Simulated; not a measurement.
```
Ti Zr S
1.0
     7.37042    6.38297    6.75791
    -7.37042    6.38297   -6.75791
    -7.37042   -6.38297    6.75791
Ti Zr S
1 15 32
Direct
  0.00000 0.75000 0.75000
  0.24784 0.12163 0.87386
  0.00000 0.50218 0.50218
  0.24784 0.87399 0.62622
  0.00000 0.25000 0.25000
  0.50000 0.25000 0.75000
  0.24959 0.62517 0.37546
  0.75216 0.62601 0.87378
  0.00000 0.99782 0.99782
  0.50000 0.00073 0.50073
  0.24959 0.37413 0.12442
  0.75216 0.37837 0.62614
  0.50000 0.75000 0.25000
  0.75041 0.12587 0.37558
  0.50000 0.49927 0.99927
  0.75041 0.87483 0.12454
  0.47641 0.70788 0.01768
  0.72649 0.08346 0.14304
  0.47755 0.45899 0.76749
  0.72667 0.83310 0.89206
  0.47755 0.21006 0.51855
  0.97605 0.20692 0.01713
  0.73679 0.59125 0.64555
  0.22618 0.58297 0.14321
  0.47641 0.95872 0.26853
  0.97506 0.94851 0.76478
  0.72667 0.33461 0.39357
  0.22562 0.33145 0.89211
  0.97506 0.71028 0.52655
  0.22558 0.08264 0.64294
  0.97605 0.45891 0.26913
  0.22562 0.83351 0.39417
  0.26321 0.90875 0.85445
  0.52245 0.28994 0.98145
  0.27333 0.66690 0.60794
  0.52245 0.04101 0.73251
  0.27351 0.41654 0.35696
  0.77442 0.41736 0.85706
  0.52359 0.79212 0.48232
  0.02494 0.78972 0.97345
  0.27333 0.16539 0.10643
  0.77438 0.16855 0.60789
  0.52359 0.54128 0.23147
  0.02494 0.55149 0.73522
  0.77382 0.91703 0.35679
  0.02395 0.29308 0.48287
  0.77438 0.66649 0.10583
  0.02395 0.04109 0.23087
```

The program warned that a starting moment wasn't kept; spin-polarised, but the moments vanished.

The calculation used DFT PBE, scalar-relativistic, plane waves, PAW.

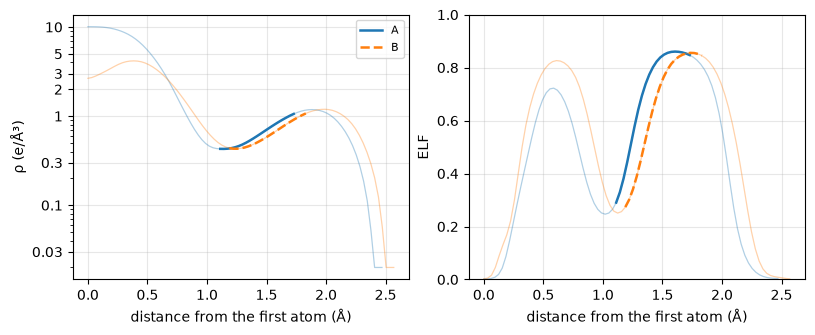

Zr$_{15}$TiS$_{32}$ (cell with a defect). Valence pseudo-density and ELF along straight lines between neighbouring atoms. Thin, pale parts lie inside the atomic spheres.

The density is the valence pseudo-density of a PAW calculation; it isn't the true density close to the nuclei.

**Which curve belongs to which contact (Ti–S and Zr–S)? The first atom named is at distance zero.**

Curve A: Ti–S (2.47 Å): the density is about 0.45 e/Å³ at the midpoint; the ELF peaks at about 0.85 in the valence shell of S, 0.9 Å from its nucleus, and is about 0.50 at the midpoint. Curve B: Zr–S (2.57 Å): the density is about 0.43 e/Å³ at the midpoint; the ELF peaks at about 0.85 in the valence shell of S, 0.8 Å from its nucleus, and is about 0.40 at the midpoint.

A run of the PBE relaxation behind this (48 atoms in its input) took 10 min of wall time on 4 threads of Arm Neoverse V1, with a peak memory of 7.3 GiB. Command: `dft run input.yaml --threads 4 --pin off --max-ram 10240MiB --backend cpu --events-out ev --progress --plain --runs-dir out`. The host was shared, so the time is rough. The program was a development build.
